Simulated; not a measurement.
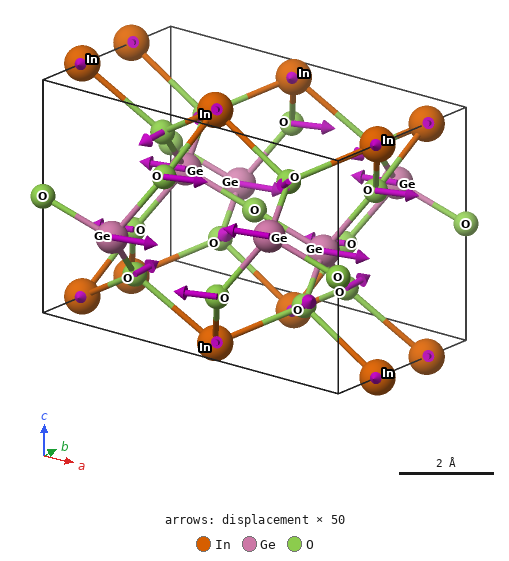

A relaxation of crystalline In2Ge2O7 (built on the database structure type). The starting structure is drawn; purple arrows show the displacements (the part carried along by the change of the cell is left out), magnified 50 times.

A ball-and-stick model of the conventional cell (2 times the calculation's cell), seen slightly off an axis. Lengths and directions refer to the drawn axes.

The calculation used an electronic-structure code, DFT, PBEsol, plane waves, PAW. Settings: plane-wave cutoff 420 eV; k-point mesh 4 × 4 × 6; occupations fermi dirac; smearing width 0.02 eV; no spin polarisation; cell and atoms relaxed; force threshold 0.005 eV/Å.

Q: What happened in the run?

A: The largest moves relative to the cell, 0.021 Å, are those of Ge atoms. Largest moves by element: Ge 0.021 Å, O 0.020 Å, In 0.006 Å. The drawn cell changes as follows: a 6.765 → 6.654 Å (−1.6 %), b 8.968 → 8.869 Å (−1.1 %), c 5.010 → 4.961 Å (−1.0 %), β 102.6° → 102.1°; the volume changes by −3.5 %. Near-neighbour distances that change, for instance: In–O 2.255 → 2.213 Å, In–O 2.150 → 2.124 Å, In–O 2.205 → 2.185 Å, Ge–O 1.780 → 1.767 Å. The space group stays C2/m (No. 12). The energy falls by 7.7 meV per atom in 7 accepted moves (9 points after the start). Largest force component: 0.076 eV/Å at the start, 0.0048 eV/Å at the end. The pressure goes from −5.07 to 0.00 GPa. The SCF was repeated twice at an unchanged geometry on a basis and grid sized afresh for the cell, which shifted the energy by 1.6 meV per atom at most. The run took 33 s on 1 × NVIDIA H100 80GB HBM3 with 2 threads of AMD EPYC 7R13 Processor (Zen 3), on a shared host, peak memory 1.2 GiB.
